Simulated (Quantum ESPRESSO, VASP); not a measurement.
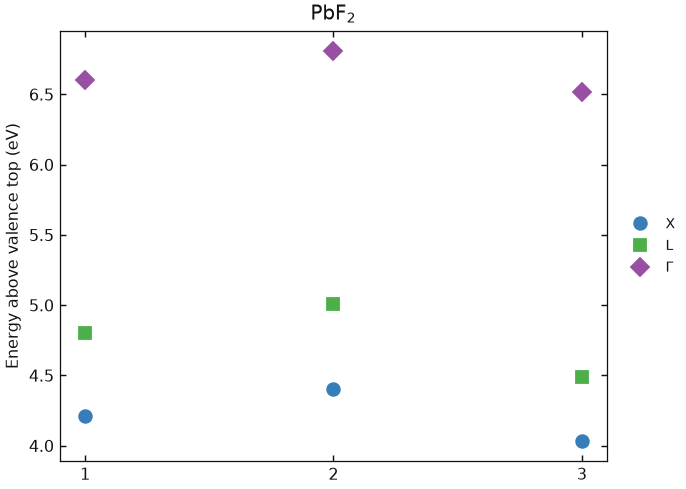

Lowest conduction level at each named k point, counted from the valence-band top at W, by several methods on one cell of fluorite-type PbF$_{2}$, space group Fm-3m (No. 225), 3 atoms in the primitive cell; cubic a = 5.847 Å. All runs are without spin-orbit coupling and carry no moments. The cell is at 6 GPa in PBE.

**Which column is which method? They are PBE, Q2D and LDA.**

1 is LDA; 2 is PBE; 3 is Q2D.

```
method           program  X (eV)  L (eV)  Γ (eV)
   Q2D  Quantum ESPRESSO    4.03    4.49    6.52
   LDA              VASP    4.21    4.80    6.60
   PBE              VASP    4.40    5.01    6.81
```

**Do the methods agree on which of these conduction levels is lowest?**

Yes: all put it at X.

Settings. Q2D: PseudoDojo 0.4.1 SR PBE standard, 8×8×8 k mesh, 1143 eV cutoff, Fermi-Dirac smearing of 0.05 eV (Quantum ESPRESSO 7.5). LDA: VASP PAW LDA potentials, release 64 (Pb_d, F), 8×8×8 k mesh, 520 eV cutoff, Gaussian smearing of 0.02 eV (VASP 6.6.1). PBE: VASP PAW PBE potentials, release 64 (Pb_d, F), 8×8×8 k mesh, 520 eV cutoff, Fermi-Dirac smearing of 0.05 eV (VASP).

These are three of the 4 methods that were run on this cell. The runs come from different programs, which adds differences of its own. Spin-orbit coupling is left out, which matters for Pb. Q2D: the potentials were made for another functional.

Wall times: Q2D single point in Quantum ESPRESSO, 88 s on one thread of Arm Neoverse N1. Each time covers all that its run computed. The hosts were shared with other jobs, which can slow a run.
